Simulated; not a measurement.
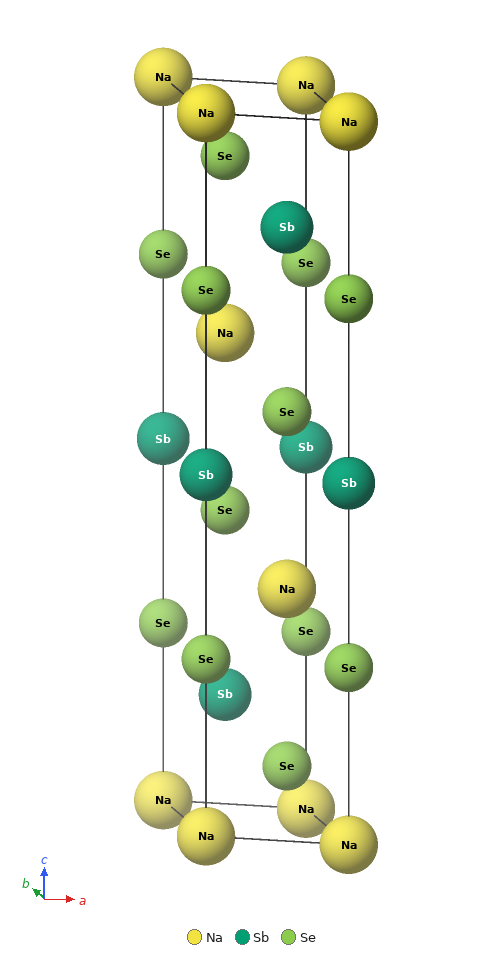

Drawn in the spheres-only manner and seen slightly off an axis. The edges of the conventional unit cell are marked.

What ratio of elements does the structure have?

NaSbSe$_{2}$. The cell holds 3 Na, 3 Sb, 6 Se, counting shared atoms by their share.

State the space group and its number.

R-3m (No. 166), with Na on 3a, Sb on 3b and Se on 6c.

What is the name of this structure type?

Α-NaFeO₂ type.

It goes back to a structure listed in the Materials Project. Later steps of the study changed the cell or its atoms. It was set up as input for a calculation with the program.

The PBE dynamics run behind this (16 atoms in its input) was stopped at its time limit after 4.8 min of wall time on 4 threads of Arm Neoverse N1. The host was shared with other jobs. The program was a development build.
